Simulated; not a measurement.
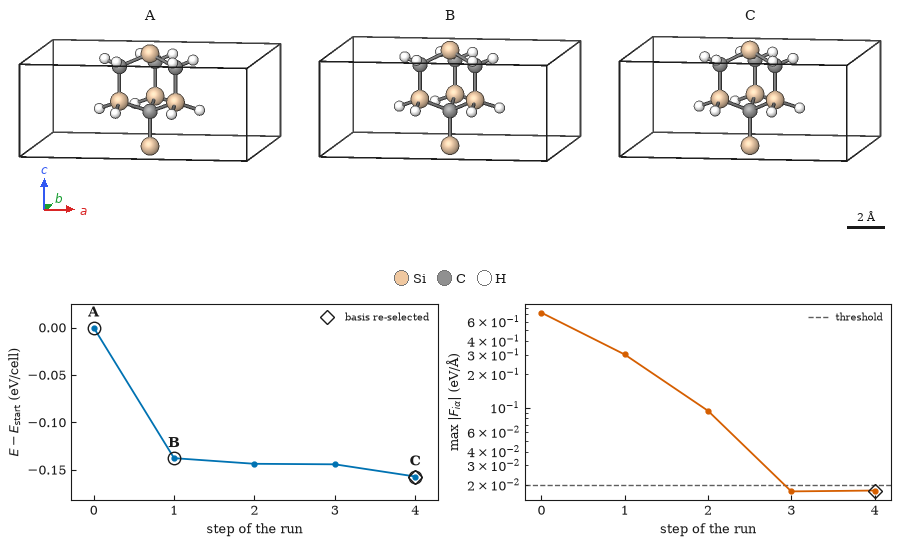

Frames of a relaxation of a wire of composition SiH$_{3}$C, marked on the history of the run. Style: ball-and-stick. Shown: the cell of the calculation, with the vacuum cut short, from a free direction.

Case: wire along [0 0 1], 8 atoms a period, capped with H.

The calculation used DFT PBE, scalar-relativistic, plane waves, PAW.

Input
```yaml
crystal:
  lattice:
    - [14.5, 0.0, 0.0]
    - [0.0, 14.1, 0.0]
    - [0.0, 0.0, 5.0740210508]
  atoms:
    - { symbol: Si, position: [0.5, 0.4932636497, 0.0045635118] }
    - { symbol: Si, position: [0.3933873602, 0.4299646337, 0.5045635118] }
    - { symbol: Si, position: [0.6066126398, 0.4299646337, 0.5045635118] }
    - { symbol: Si, position: [0.5, 0.6198616818, 0.5045635118] }
    - { symbol: C, position: [0.5, 0.4932636497, 0.3804364882] }
    - { symbol: C, position: [0.3933873602, 0.4299646337, 0.8804364882] }
    - { symbol: C, position: [0.6066126398, 0.4299646337, 0.8804364882] }
    - { symbol: C, position: [0.5, 0.6198616818, 0.8804364882] }
    - { symbol: H, position: [0.3933873602, 0.3303120026, 0.4068559544] }
    - { symbol: H, position: [0.309466387, 0.4797909492, 0.4068559544] }
    - { symbol: H, position: [0.6066126398, 0.3303120026, 0.4068559544] }
    - { symbol: H, position: [0.690533613, 0.4797909492, 0.4068559544] }
    - { symbol: H, position: [0.4160790268, 0.6696879974, 0.4068559544] }
    - { symbol: H, position: [0.5839209732, 0.6696879974, 0.4068559544] }
    - { symbol: H, position: [0.3933873602, 0.3570643868, 0.9519138288] }
    - { symbol: H, position: [0.3319955073, 0.4664147571, 0.9519138288] }
    - { symbol: H, position: [0.6066126398, 0.3570643868, 0.9519138288] }
    - { symbol: H, position: [0.6680044927, 0.4664147571, 0.9519138288] }
    - { symbol: H, position: [0.4386081471, 0.6563118053, 0.9519138288] }
    - { symbol: H, position: [0.5613918529, 0.6563118053, 0.9519138288] }
basis:
  ecutwfc: 420
kpoints:
  mp_grid: { grid: [1, 1, 7] }
hamiltonian:
  xc: pbe
scf:
  occupations: { method: gaussian, width: 0.05 }
output:
  forces: true
  stress: true
  eigenvalues: true
  populations: true
  write_density: true
  write_potential: true
  elf: true
  volumetric_format: npy
relax:
  adjacent_minimum: "off"
  f_tol: 0.02
  max_steps: 45
  cell: { fix: [a, b, alpha, beta, gamma], stress_tol: 0.03 }
```

Launched with:
```bash
dft run input.yaml --threads 4 --pin off --max-ram 11264MiB --backend cpu --events-out ev --progress --plain --runs-dir out
```

Q: Describe the path.

A: The largest moves relative to the centre of the atoms, 0.061 Å, are those of 12 atoms (H9, H10, H11, H12 and others). Largest moves by element: H 0.061 Å, C 0.054 Å, Si 0.044 Å. Along the periodic axis the drawn cell goes c 5.074 → 5.240 Å (+3.3 %). Among the contacts that change: Si2–C6 1.907 → 1.895 Å, C6–H15 1.090 → 1.100 Å, Si1–C5 1.907 → 1.917 Å, Si2–H10 1.490 → 1.499 Å. Bond angles that change, for instance: Si1–C6–Si2 109.4° → 112.7°, C6–Si1–C7 109.5° → 106.4°, H15–C6–H16 109.5° → 106.6°. After 3 accepted moves (4 points after the start) the energy has fallen by 0.157 eV per cell of the calculation. The largest force component goes from 0.72 to 0.018 eV/Å. The SCF was repeated once at an unchanged geometry on a basis and grid sized afresh for the cell, which shifted the energy by 12.8 meV per cell of the calculation at most. The run took 37 s on 4 threads of Arm Neoverse V2, with other jobs on the host, peak memory 1.3 GiB. Energy changes below include the shifts from bases selected anew. From step 0 to 1: H atoms move most (0.06 Å), energy −0.138 eV per cell of the calculation. From step 1 to 4: energy −19.4 meV per cell of the calculation.
